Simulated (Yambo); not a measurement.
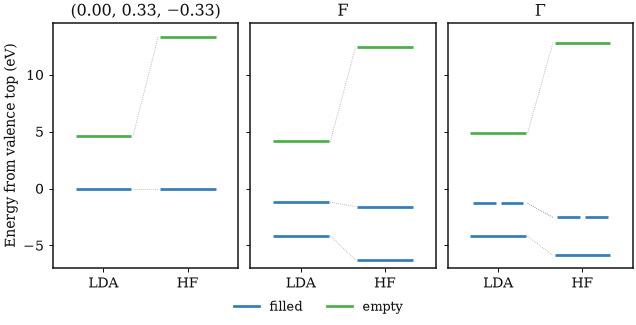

Levels at (0.00, 0.33, −0.33), F and Γ in LDA and in HF, each set counted from its own valence top. Only the states that were corrected are drawn, so degenerate partners can be missing. In reduced coordinates of the cell that was run, F is (0.5, 0.5, 0).

System: BN, space group R3m (No. 160), 2 atoms in the primitive cell; a = 2.502 Å, c = 10.119 Å (hexagonal axes). Starting point: LDA, PseudoDojo 0.4.1 SR LDA standard, no spin polarisation, no spin-orbit coupling, 6×6×6 k mesh, 1143 eV cutoff, fixed occupations (Yambo 5.3.0). Many-body step: HF with cutoff of exchange and Vxc 84 Ry.

### By how much does the gap open?

Over the k points that were corrected, the smallest gap goes from 4.13 eV in LDA ((0.00, 0.33, −0.33) to F) to 12.42 eV in HF ((0.00, 0.33, −0.33) to F), a change of +8.29 eV (+200 %).

### Is the correction a rigid shift of the empty levels?

Counted from the valence top, the lowest empty level moves by +8.73 eV at (0.00, 0.33, −0.33), +8.29 eV at F and +7.94 eV at Γ: a spread of 0.79 eV on a mean of 8.32 eV, so one scissor shift doesn't describe this level. Only two empty levels a point were corrected, so a higher one could drop under them. The top filled level also moves against the valence top, by −1.23 eV at Γ.

```
            k point  LDA direct gap (eV)  HF direct gap (eV)
(0.00, 0.33, −0.33)                 4.59               13.32
                  F                 5.33               14.00
                  Γ                 6.18               15.35
```

Hartree-Fock has no screening and overstates gaps by far. The k mesh is coarse (spacing up to 0.49 Å⁻¹), so the values aren't converged. The usual form of BN is layered hexagonal.

The Yambo run behind this (2 atoms in its input) took 6.4 s of wall time on one thread of AMD EPYC 7R43 (Zen 3). The host was shared with other jobs. The ground-state run before it isn't counted.
